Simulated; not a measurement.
PtSe₂

Input file:

```
crystal:
  lattice:
    - [-1.8620003023, -3.2250791273, 5.062]
    - [3.7240006046, 0.0, 5.062]
    - [-1.8620003023, 3.2250791273, 5.062]
  atoms:
    - { symbol: Pt, position: [0.0, 0.0, 0.0] }
    - { symbol: Pt, position: [0.3333333333, 0.3333333333, 0.3333333333] }
    - { symbol: Pt, position: [0.6666666667, 0.6666666667, 0.6666666667] }
    - { symbol: Se, position: [0.75, 0.0833333333, 0.4166666667] }
    - { symbol: Se, position: [0.0833333333, 0.4166666667, 0.75] }
    - { symbol: Se, position: [0.4166666667, 0.75, 0.0833333333] }
    - { symbol: Se, position: [0.9166666667, 0.5833333333, 0.25] }
    - { symbol: Se, position: [0.25, 0.9166666667, 0.5833333333] }
    - { symbol: Se, position: [0.5833333333, 0.25, 0.9166666667] }
basis:
  ecutwfc: 420
kpoints:
  mp_grid: { grid: [12, 12, 12] }
hamiltonian:
  xc: pbe
  dispersion: d3bj
scf:
  occupations: { method: gaussian, width: 0.15 }
output:
  forces: true
  stress: true
  eigenvalues: true
  write_density: true
  write_potential: true
  elf: true
  volumetric_format: npy
```

Run with:

```sh
dft run input.yaml --threads 2 --pin off --max-ram 5120MiB --backend cpu --events-out ev --progress --plain --runs-dir out
```

Space group P-3m1; not relaxed (largest force 0.6 eV/Å); computed pressure about 3 GPa in this cell.

Level of theory: DFT PBE+D3(BJ), scalar-relativistic, plane waves, PAW.

Core electrons are frozen (PAW), and the valence fields are smoothed inside the atomic spheres.

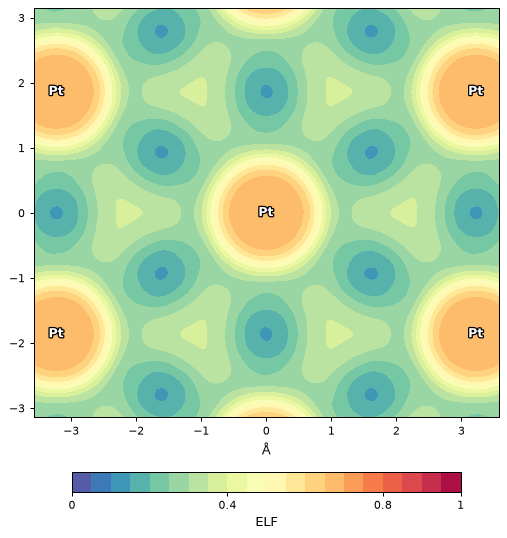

Figure 1. Electron localisation function on the (111) plane of the calculation cell.

**Describe what can be read from this map.**

Atoms in the plane: Pt.
The features right at Pt lie inside the PAW spheres, where the map follows smoothed inner orbitals and isn't to be read closely.

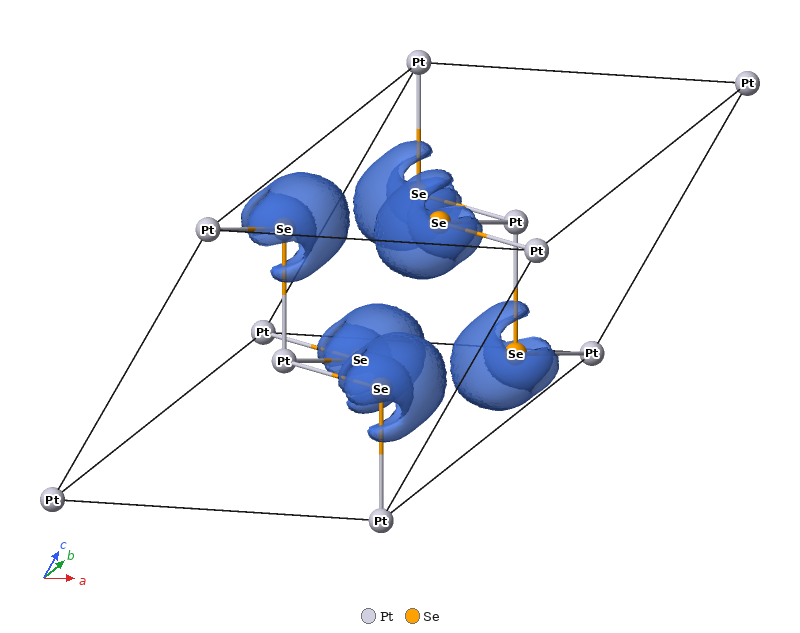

Figure 2. Isosurface of the ELF at 0.75 (blue), seen at an oblique angle. Only the valence region is drawn (cores and ρ < 0.01 e/Å³ removed). Sticks mark near contacts.

**What do the ELF domains correspond to?**

The surface consists of six regions wrapped around Se (the valence shell of each), counted in one cell of 9 atoms. Regions shared between cells count once. Along the contacts the grid gives the following. Pt–Se (2.49 Å): the ELF is about 0.50 at the midpoint.

**Does the calculation give a band gap?**

It has no gap at the Fermi level in this calculation; for some compounds with open d or f shells that is a failure of the functional, or of the magnetic order tried, and not a property.

Timing: the PBE+D3(BJ) single point behind this (9 atoms in its input) took 2.9 min of wall time on 2 threads of Arm Neoverse V2, with a peak memory of 2.8 GiB. The host was shared, and the program was a development build.
